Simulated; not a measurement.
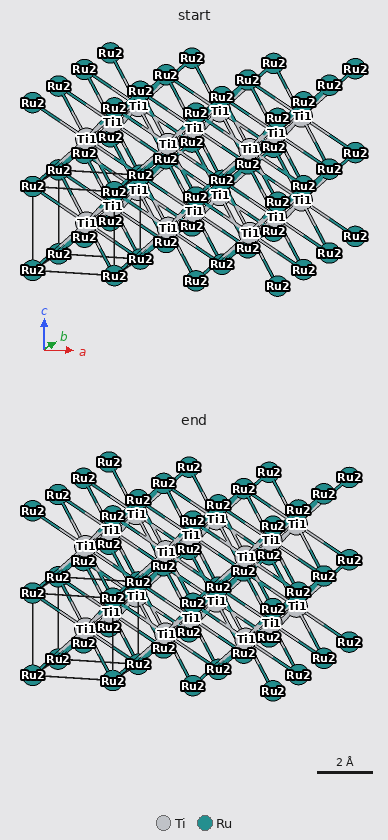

The structure of a crystal of TiRu (a generated structure, set up in Pm-3m) (coarse preliminary run) before (top) and after (bottom) a relaxation, at one scale.

Style: ball-and-stick. Shown: the cell of the calculation, repeated 3 × 3 × 2 with one cell outlined, slightly off an axis.

Case: Sc → Ti on all its sites, cell and atoms relaxed.

Level of theory: DFT PBE, scalar-relativistic, plane waves, PAW.

Input
```yaml
crystal:
  lattice:
    - [3.1404497327, 0.0, 0.0]
    - [0.0, 3.1404497327, 0.0]
    - [0.0, 0.0, 3.1404497327]
  atoms:
    - { symbol: Ti, position: [0.5, 0.5, 0.5] }
    - { symbol: Ru, position: [0.0, 0.0, 0.0] }
basis:
  ecutwfc: 420
kpoints:
  mp_grid: { grid: [6, 6, 6] }
hamiltonian:
  xc: pbe
scf:
  occupations: { method: gaussian, width: 0.1 }
output:
  forces: true
  stress: true
  eigenvalues: true
relax:
  adjacent_minimum: "off"
  f_tol: 0.05
  max_steps: 60
  cell: { stress_tol: 0.5 }
```

Launched with:
```bash
dft run input.yaml --threads 1 --pin off --max-ram 1331MiB --backend cpu --events-out ev --progress --plain --runs-dir out
```

What changed between the two?

Answer. The energy falls by 29.9 meV per atom in 2 accepted moves (4 points after the start). All forces vanish by symmetry, so only the cell relaxes. The pressure goes from −10.68 to 0.01 GPa. The line search rejected the trial step at point 1 of the run. At 1 point the geometry stayed and the basis and grid were re-selected for the new cell (energy shift of 0.3 meV per atom at most each time). No atom moves by more than 0.005 Å relative to the cell. The drawn cell changes as follows: a = b = c 3.140 → 3.082 Å (−1.9 %); the volume changes by −5.5 %. Some distances before and after: Ti1–Ti1 3.140 → 3.082 Å, Ti1–Ru2 2.720 → 2.669 Å. The space group stays Pm-3m (No. 221). The run took roughly 4 core-seconds on a shared host.
